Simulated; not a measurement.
NiO₂: several calculations on one system

## 1. Relaxation

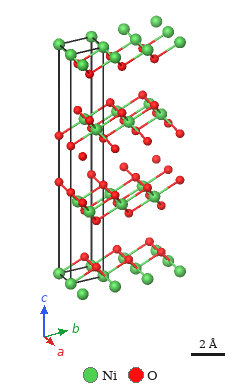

Solid NiO$_{2}$ (set up in R-3m), before the relaxation. The picture is a ball-and-stick view of the conventional cell (3 times the calculation's cell), repeated 2 × 3 × 1 with one cell outlined, seen slightly off an axis. Lengths and directions refer to the drawn axes.

Case: volume × 0.97, shape and atoms relaxed.

Computed with DFT PBE+D3(BJ), scalar-relativistic, plane waves, PAW.

Input file:
```yaml
crystal:
  lattice:
    - [1.3911234722, 0.8031655112, 4.7659340678]
    - [-1.3911234722, 0.8031655112, 4.7659340678]
    - [0.0, -1.6063310223, 4.7659340678]
  atoms:
    - { symbol: Ni, position: [0.0, 0.0, 0.0] }
    - { symbol: O, position: [0.601299029, 0.601299029, 0.601299029] }
    - { symbol: O, position: [0.398700971, 0.398700971, 0.398700971] }
basis:
  ecutwfc: 420
kpoints:
  mp_grid: { grid: [12, 12, 12] }
hamiltonian:
  xc: pbe
  dispersion: d3bj
scf:
  occupations: { method: gaussian, width: 0.02 }
output:
  forces: true
  stress: true
  eigenvalues: true
relax:
  adjacent_minimum: "off"
  f_tol: 0.01
  max_steps: 30
  cell: { stress_tol: 0.1, fix: [volume] }
```

Run as
```bash
dft run input.yaml --threads 1 --pin off --max-ram 2560MiB --backend cpu --events-out ev --progress --plain --runs-dir out
```

Predict the outcome.

Answer. Over 4 accepted moves (6 points after the start) the energy falls by 14.3 meV per cell of the calculation. Largest force component: 0.41 eV/Å at the start, under 0.0001 eV/Å at the end. The pressure goes from 5.78 to 1.11 GPa. The SCF was repeated twice at an unchanged geometry on a basis and grid sized afresh for the cell, which shifted the energy by 0.3 meV per cell of the calculation at most. The largest moves relative to the cell, 0.025 Å, are those of O2 and O3. O2 goes along −c. Ni stays in place. The drawn cell changes at constant volume: a = b 2.782 → 2.805 Å (+0.8 %), c 14.298 → 14.071 Å (−1.6 %). Among the contacts that change: Ni1–O2 1.858 → 1.875 Å. The space group stays R-3m (No. 166).

History of the run:

| step | E − E(0), meV/atom | largest force component, eV/Å | pressure, GPa | note |
| --- | --- | --- | --- | --- |
| 0 | 0.00 | 0.4150 | 5.78 |  |
| 1 | -3.26 | 0.2347 | 3.66 |  |
| 2 | -4.65 | 0.0210 | 1.31 |  |
| 3 | -4.66 | 0.0042 | 1.20 |  |
| 4 | -4.75 | 0.0044 | 1.22 | same geometry, new basis |
| 5 | -4.76 | 0.0001 | 1.11 |  |
| 6 | -4.75 | 0.0000 | 1.11 | same geometry, new basis |

The end point in the same view:

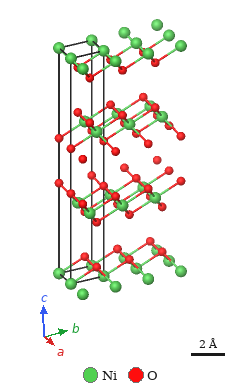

## 2. Relaxation

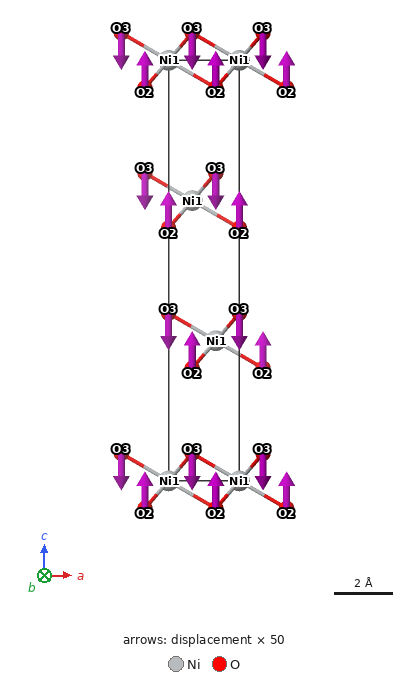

This is a relaxation of solid NiO₂ (set up in R-3m). The starting structure is drawn; purple arrows show the displacements (the part carried along by the change of the cell is left out), 50 times their true length.

The picture is a ball-and-stick view of the conventional cell (3 times the calculation's cell), seen along the b axis. Lengths and directions refer to the drawn axes.

Case: volume × 1.03, shape and atoms relaxed.

All numbers below come from DFT PBE+D3(BJ), scalar-relativistic, plane waves, PAW. Set-up: plane-wave cutoff 420 eV; k-point mesh 12 × 12 × 12; occupations gaussian; smearing width 0.02 eV; no spin polarisation; cell relaxed at fixed volume; force threshold 0.01 eV/Å; at most 30 steps.

Q: Describe the change and its energy.

A: After 4 accepted moves (6 points after the start) the energy has fallen by 4.3 meV per atom. Largest force component: 0.36 eV/Å at the start, 0.0025 eV/Å at the end. The pressure goes from −4.91 to −0.75 GPa. At 2 points the geometry stayed and the basis and grid were re-selected for the new cell (energy shift of 0.2 meV per atom at most each time). The largest moves relative to the cell, 0.026 Å, are those of O2 and O3. O2 goes along +c. Ni stays in place. The drawn cell changes at constant volume: a = b 2.838 → 2.815 Å (−0.8 %), c 14.587 → 14.831 Å (+1.7 %). Near-neighbour distances that change, for instance: Ni1–O2 1.896 → 1.879 Å. The space group stays R-3m (No. 166). The run took 2.1 min on 1 thread of Intel(R) Xeon(R) Processor @ 2.50GHz (Skylake/Cascade Lake), on a shared host, peak memory 0.42 GiB.

## 3. A change

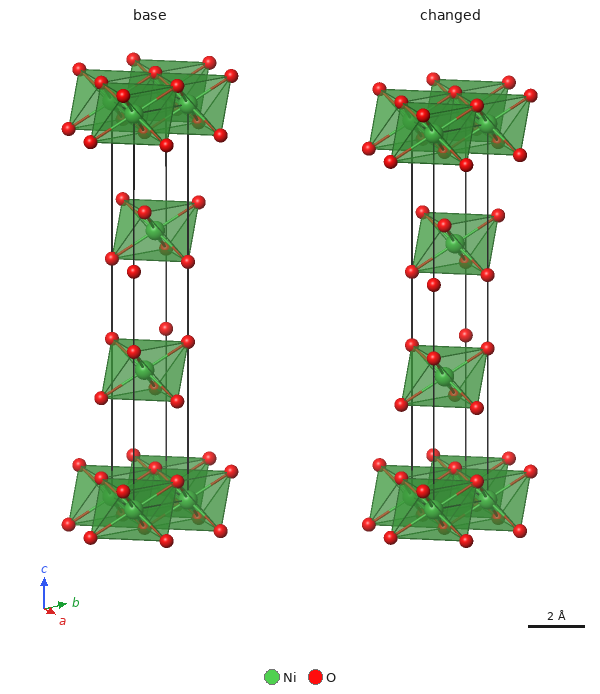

Left: solid NiO₂ (set up in R-3m). Right: the same structure after one change, at the same scale. Style: polyhedral. Shown: the conventional cell (3 times the calculation's cell), slightly off an axis. Lengths and directions refer to the drawn axes.

Level of theory: DFT PBE+D3(BJ), scalar-relativistic, plane waves, PAW. Settings: plane-wave cutoff 420 eV; k-point mesh 12 × 12 × 12; occupations gaussian; smearing width 0.02 eV; no spin polarisation.

What distinguishes the right structure from the left one?

Answer. The volume is changed by −6.0 %. The cell's shape and the atoms are relaxed at that volume.

How do the computed properties respond?

Answer. It costs 5.0 meV per atom. Pressure: 0.0 GPa before, 2.9 GPa after. The drawn cell changes as follows: a = b 2.811 → 2.796 Å (−0.5 %), c 14.444 → 13.723 Å (−5.0 %); the volume changes by −6.0 %. The largest moves relative to the cell, 0.049 Å, are those of O atoms. Ni stays in place. Among the bonded contacts that change: Ni–O 1.877 → 1.871 Å. The space group stays R-3m (No. 166).

## 4. A change

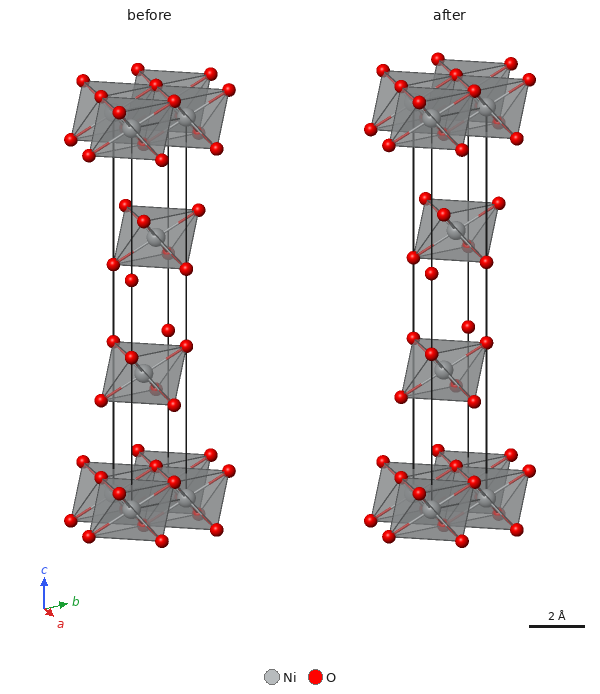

Left: solid NiO₂ (set up in R-3m). Right: the same structure after one change, at the same scale. Style: polyhedral. Shown: the conventional cell (3 times the calculation's cell), slightly off an axis. Lengths and directions refer to the drawn axes.

Theory: DFT PBE+D3(BJ), scalar-relativistic, plane waves, PAW. Settings: plane-wave cutoff 420 eV; k-point mesh 12 × 12 × 12; occupations gaussian; smearing width 0.02 eV; no spin polarisation.

What distinguishes the right structure from the left one?

Answer. The volume is changed by +3.0 %. The cell's shape and the atoms are relaxed at that volume.

How do the computed properties respond?

Answer. The energy changes by less than 1 meV per atom. Pressure: 0.0 GPa before, −0.8 GPa after. The drawn cell changes as follows: a = b 2.811 → 2.815 Å (+0.2 %), c 14.444 → 14.831 Å (+2.7 %); the volume changes by +3.0 %. The largest moves relative to the cell, 0.026 Å, are those of O atoms. Ni stays in place. The space group stays R-3m (No. 166).
